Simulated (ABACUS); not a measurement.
**Geometry relaxation, with input and output: AgRh (part 3 of 5)**

The same run, continued: AgRh (2 atoms in the cell); Kohn-Sham DFT of a periodic cell, PBE, PseudoDojo NC SR 0.4.1 PBE standard, no spin polarisation (ABACUS 3.10.1); cutoff 1210.91 eV, 8×8×4 k-mesh, fermi-dirac of 0.05 eV. The structure derives from a Materials Project entry. It belongs to a series of runs on one base structure; here: pressure_kbar = 50.

Geometry of the input (Å; fractional positions):
```
2.7776  0.0000  0.0000
-1.3888  2.4055  0.0000
0.0000  0.0000  4.8086
Ag 0.0000  0.0000  0.5000
Rh 0.6667  0.3333  0.0000
```

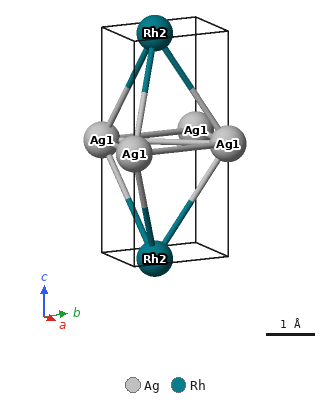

*The input geometry (ball-and-stick view of the cell of the calculation, seen slightly off an axis; atoms are numbered from 1 in the order of the input). An atom can appear more than once, as a periodic image.*

### The program's output, continued
```
 Density error is 0.000388508362
                          Error Threshold = 0.000001128254
----------------------------------------------------------
     Energy           Rydberg                 eV
----------------------------------------------------------
 E_KohnSham     -544.5759781236      -7409.3362964037
 E_Harris       -544.5387543930      -7408.8298415671
 E_Fermi        1.4167534740         19.2759199082
----------------------------------------------------------

[... 4 further cycles ...]
 PW ALGORITHM --------------- ION=   4  ELEC=   6--------------------------------

 Density error is 0.000000002334
                          Error Threshold = 0.000000000114
----------------------------------------------------------
     Energy           Rydberg                 eV
----------------------------------------------------------
 E_KohnSham     -544.5761754158      -7409.3389807028
 E_KS(sigma->0) -544.5751421560      -7409.3249224811
 E_Harris       -544.5758895934      -7409.3350918889
 E_band         -23.1439869875       -314.8900974683
 E_one_elec     -170.8059474337      -2323.9341373869
 E_Hartree      108.9152564467       1481.8680868063
 E_xc           -84.1785527162       -1145.3079663333
 E_Ewald        -398.5048651929      -5421.9368473455
 E_entropy(-TS) -0.0020665197        -0.0281164434
 E_descf        0.0000000000         0.0000000000
 E_exx          0.0000000000         0.0000000000
 E_Fermi        1.4187138314         19.3025919379
----------------------------------------------------------

 charge density convergence is achieved
 final etot is -7409.33898070279 eV
 EFERMI = 19.30259193787 eV

 STATE ENERGY(eV) AND OCCUPATIONS    NSPIN == 1
[... levels at 8 further k points ...]

------------------------------------------------------------------------------------------
 TOTAL-FORCE (eV/Angstrom)
------------------------------------------------------------------------------------------
                       Ag1         0.0000000000         0.0000000000         0.0000000000
                       Rh1         0.0000000000         0.0000000000         0.0000000000
------------------------------------------------------------------------------------------

----------------------------------------------------------------
 TOTAL-STRESS (KBAR)
----------------------------------------------------------------
        58.1029350702         0.0000000000        -0.0000000000
        -0.0000000000        58.1029350678         0.0000000000
         0.0000000000        -0.0000000000        34.6382948524
----------------------------------------------------------------
 TOTAL-PRESSURE: 50.281388 KBAR

 Largest gradient in force is 0.000000 eV/A.
 Threshold is 0.005000 eV/A.

 Largest gradient in stress is 15.361705 kbar.
 Threshold is 0.500000 kbar.

 Relaxation is not converged yet!
DIRECT COORDINATES
    atom                   x                   y                   z     mag                  vx                  vy                  vz
taud_Ag1            0.0000000000        0.0000000000        0.5000000000  0.0000        0.0000000000        0.0000000000        0.0000000000
taud_Rh1            0.6666666667        0.3333333333        0.0000000000  0.0000        0.0000000000        0.0000000000        0.0000000000

                          Volume (Bohr^3) = 207.439163
                             Volume (A^3) = 30.739276

 Lattice vectors: (Cartesian coordinate: in unit of a_0)
            +2.749308           +0.000000           +0.000000
            -1.374654           +2.380971           -0.000000
            -0.000000           +0.000000           +4.695876
 Reciprocal vectors: (Cartesian coordinate: in unit of 2 pi/a_0)
            +0.363728           +0.209998           -0.000000
            +0.000000           +0.419997           -0.000000
            -0.000000           +0.000000           +0.212953

 -------------------------------------------
 STEP OF RELAXATION : 5
 -------------------------------------------

[... set-up of the moved cell ...]

 PW ALGORITHM --------------- ION=   5  ELEC=   1--------------------------------
 Notice: Threshold on eigenvalues was too large.
 hsover_error=0.360000 > DRHO=0.000021
 Origin diag ethr = 0.010000
 New diag ethr = 0.000000

 Density error is 0.000007274499
                          Error Threshold = 0.000000057832
----------------------------------------------------------
     Energy           Rydberg                 eV
----------------------------------------------------------
 E_KohnSham     -544.5762597278      -7409.3401278258
 E_Harris       -544.5883287854      -7409.5043357783
 E_Fermi        1.4191237901         19.3081697124
----------------------------------------------------------

[... 3 further cycles ...]
 PW ALGORITHM --------------- ION=   5  ELEC=   5--------------------------------

 Density error is 0.000000000983
                          Error Threshold = 0.000000000203
----------------------------------------------------------
     Energy           Rydberg                 eV
----------------------------------------------------------
 E_KohnSham     -544.5762625753      -7409.3401665680
 E_KS(sigma->0) -544.5752352446      -7409.3261890171
 E_Harris       -544.5761956234      -7409.3392556410
 E_band         -23.1078436892       -314.3983426670
 E_one_elec     -170.5625310269      -2320.6222872673
 E_Hartree      108.8112507946       1480.4530173132
 E_xc           -84.1781781756       -1145.3028704475
 E_Ewald        -398.6447495060      -5423.8400710645
 E_entropy(-TS) -0.0020546614        -0.0279551019
 E_descf        0.0000000000         0.0000000000
 E_exx          0.0000000000         0.0000000000
 E_Fermi        1.4192922224         19.3104613519
----------------------------------------------------------

 charge density convergence is achieved
 final etot is -7409.34016656803 eV
 EFERMI = 19.31046135187 eV

 STATE ENERGY(eV) AND OCCUPATIONS    NSPIN == 1
[... levels at 8 further k points ...]

------------------------------------------------------------------------------------------
 TOTAL-FORCE (eV/Angstrom)
------------------------------------------------------------------------------------------
                       Ag1         0.0000000000         0.0000000000         0.0000000000
                       Rh1         0.0000000000         0.0000000000         0.0000000000
------------------------------------------------------------------------------------------

----------------------------------------------------------------
 TOTAL-STRESS (KBAR)
----------------------------------------------------------------
        50.4571969553         0.0000000000        -0.0000000000
         0.0000000000        50.4571969533         0.0000000000
        -0.0000000000         0.0000000000        47.4506505114
----------------------------------------------------------------
 TOTAL-PRESSURE: 49.455015 KBAR

 Largest gradient in force is 0.000000 eV/A.
 Threshold is 0.005000 eV/A.

 Largest gradient in stress is 2.549349 kbar.
 Threshold is 0.500000 kbar.

 Relaxation is not converged yet!
DIRECT COORDINATES
    atom                   x                   y                   z     mag                  vx                  vy                  vz
taud_Ag1            0.0000000000        0.0000000000        0.5000000000  0.0000        0.0000000000        0.0000000000        0.0000000000
taud_Rh1            0.6666666667        0.3333333333        0.0000000000  0.0000        0.0000000000        0.0000000000        0.0000000000

                          Volume (Bohr^3) = 207.421538
                             Volume (A^3) = 30.736664

 Lattice vectors: (Cartesian coordinate: in unit of a_0)
            +2.750602           +0.000000           +0.000000
            -1.375301           +2.382092           -0.000000
            +0.000000           +0.000000           +4.691060
 Reciprocal vectors: (Cartesian coordinate: in unit of 2 pi/a_0)
            +0.363557           +0.209900           -0.000000
            +0.000000           +0.419799           -0.000000
            -0.000000           +0.000000           +0.213171

 -------------------------------------------
 STEP OF RELAXATION : 6
 -------------------------------------------

[... set-up of the moved cell ...]

 PW ALGORITHM --------------- ION=   6  ELEC=   1--------------------------------
 Notice: Threshold on eigenvalues was too large.
 hsover_error=0.360000 > DRHO=0.000007
 Origin diag ethr = 0.010000
 New diag ethr = 0.000000

 Density error is 0.000007003598
                          Error Threshold = 0.000000018414
----------------------------------------------------------
     Energy           Rydberg                 eV
----------------------------------------------------------
 E_KohnSham     -544.5762556585      -7409.3400724603
 E_Harris       -544.5662075949      -7409.2033615421
 E_Fermi        1.4195640447         19.3141596845
----------------------------------------------------------

[... 3 further cycles ...]
 PW ALGORITHM --------------- ION=   6  ELEC=   5--------------------------------

 Density error is 0.000000000662
                          Error Threshold = 0.000000000149
----------------------------------------------------------
     Energy           Rydberg                 eV
----------------------------------------------------------
 E_KohnSham     -544.5762586465      -7409.3401131148
 E_KS(sigma->0) -544.5752313623      -7409.3261361956
 E_Harris       -544.5762659228      -7409.3402121128
 E_band         -23.1022510795       -314.3222513072
 E_one_elec     -170.5270139156      -2320.1390521776
 E_Hartree      108.7962301812       1480.2486513833
 E_xc           -84.1781438213       -1145.3024030330
 E_Ewald        -398.6652765223      -5424.1193554491
 E_entropy(-TS) -0.0020545685        -0.0279538385
 E_descf        0.0000000000         0.0000000000
 E_exx          0.0000000000         0.0000000000
 E_Fermi        1.4193819203         19.3116817543
----------------------------------------------------------

 charge density convergence is achieved
 final etot is -7409.34011311479 eV
 EFERMI = 19.31168175432 eV

 STATE ENERGY(eV) AND OCCUPATIONS    NSPIN == 1
[... levels at 8 further k points ...]

------------------------------------------------------------------------------------------
 TOTAL-FORCE (eV/Angstrom)
------------------------------------------------------------------------------------------
                       Ag1         0.0000000000         0.0000000000         0.0000000000
                       Rh1         0.0000000000         0.0000000000         0.0000000000
------------------------------------------------------------------------------------------

----------------------------------------------------------------
 TOTAL-STRESS (KBAR)
----------------------------------------------------------------
        49.4271540697        -0.0000000000         0.0000000000
         0.0000000000        49.4271540677        -0.0000000000
        -0.0000000000        -0.0000000000        49.5855446541
----------------------------------------------------------------
 TOTAL-PRESSURE: 49.479951 KBAR

 Largest gradient in force is 0.000000 eV/A.
 Threshold is 0.005000 eV/A.

 Largest gradient in stress is 0.572846 kbar.
 Threshold is 0.500000 kbar.

 Relaxation is not converged yet!
DIRECT COORDINATES
    atom                   x                   y                   z     mag                  vx                  vy                  vz
taud_Ag1            0.0000000000        0.0000000000        0.5000000000  0.0000        0.0000000000        0.0000000000        0.0000000000
taud_Rh1            0.6666666667        0.3333333333        0.0000000000  0.0000        0.0000000000        0.0000000000        0.0000000000

                          Volume (Bohr^3) = 207.279727
                             Volume (A^3) = 30.715650

 Lattice vectors: (Cartesian coordinate: in unit of a_0)
            +2.750008           -0.000000           +0.000000
            -1.375004           +2.381577           -0.000000
            +0.000000           +0.000000           +4.689878
 Reciprocal vectors: (Cartesian coordinate: in unit of 2 pi/a_0)
            +0.363635           +0.209945           -0.000000
            +0.000000           +0.419890           -0.000000
            -0.000000           +0.000000           +0.213225

 -------------------------------------------
 STEP OF RELAXATION : 7
 -------------------------------------------

[... set-up of the moved cell ...]

 PW ALGORITHM --------------- ION=   7  ELEC=   1--------------------------------
 Notice: Threshold on eigenvalues was too large.
 hsover_error=0.360000 > DRHO=0.000000
 Origin diag ethr = 0.010000
 New diag ethr = 0.000000

 Density error is 0.000000208438
                          Error Threshold = 0.000000000722
----------------------------------------------------------
     Energy           Rydberg                 eV
----------------------------------------------------------
 E_KohnSham     -544.5762102950      -7409.3394552586
 E_Harris       -544.5742367810      -7409.3126042234
 E_Fermi        1.4206932968         19.3295239471
----------------------------------------------------------

[... 2 further cycles ...]
 PW ALGORITHM --------------- ION=   7  ELEC=   4--------------------------------

 Density error is 0.000000001832
                          Error Threshold = 0.000000000056
----------------------------------------------------------
     Energy           Rydberg                 eV
```

The PBE cell relaxation behind this (2 atoms in its input) took 29 s of wall time on 4 MPI ranks of Intel Xeon 6975P-C (Granite Rapids). The host was shared with other jobs.
